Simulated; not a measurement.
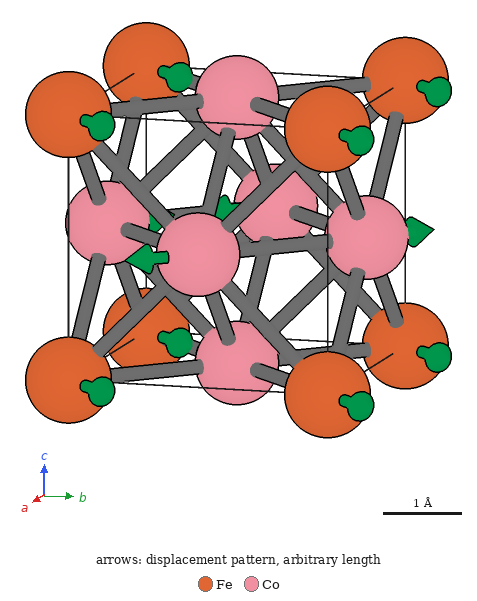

One vibrational mode of solid FeCo$_{3}$ at the zone centre. The green arrows are the displacements of the atoms (eigenvector over the root of the mass), of arbitrary overall length and sign. A ball-and-stick model of the cell of the calculation, seen slightly off an axis.

Theory: DFT PBEsol, scalar-relativistic, plane waves, PAW.

Input file:
```yaml
crystal:
  lattice:
    - [3.4869984416, 0.0, 0.0]
    - [0.0, 3.4869984416, 0.0]
    - [0.0, 0.0, 3.4869984416]
  atoms:
    - { symbol: Fe, position: [0.0, 0.0, 0.0], spin: 2.74 }
    - { symbol: Co, position: [0.5, 0.5, 0.0], spin: 1.77 }
    - { symbol: Co, position: [0.5, 0.0, 0.5], spin: 1.77 }
    - { symbol: Co, position: [0.0, 0.5, 0.5], spin: 1.77 }
basis:
  ecutwfc: 420
kpoints:
  mp_grid: { grid: [12, 12, 12] }
hamiltonian:
  xc: pbesol
scf:
  occupations: { method: gaussian, width: 0.2 }
output:
  eigenvalues: true
  populations: true
magnetization:
  spin_polarized: true
phonons:
  method: dfpt
  eigenvectors: true
```

Launched with:
```bash
dft run input.yaml --threads 2 --pin off --max-ram 6144MiB --backend cpu --events-out ev --progress --plain --runs-dir out
```

The frequencies depend somewhat on the k-mesh and the smearing.

> Describe the mode and give its frequency.

This is the T₁u mode (triply degenerate; one member of the set is drawn) at 309 cm⁻¹, the highest optical level, infrared-active by symmetry. The kinetic energy is shared as Co 66 %, Fe 34 %. In this calculation the crystal has no gap, so free carriers would screen its infrared response.

The PBEsol phonon run behind this needed 2.8 min on 2 threads of virtual AMD Turin (Zen 5), with a peak memory of 3.4 GiB. The host was shared, and the program was a development build.
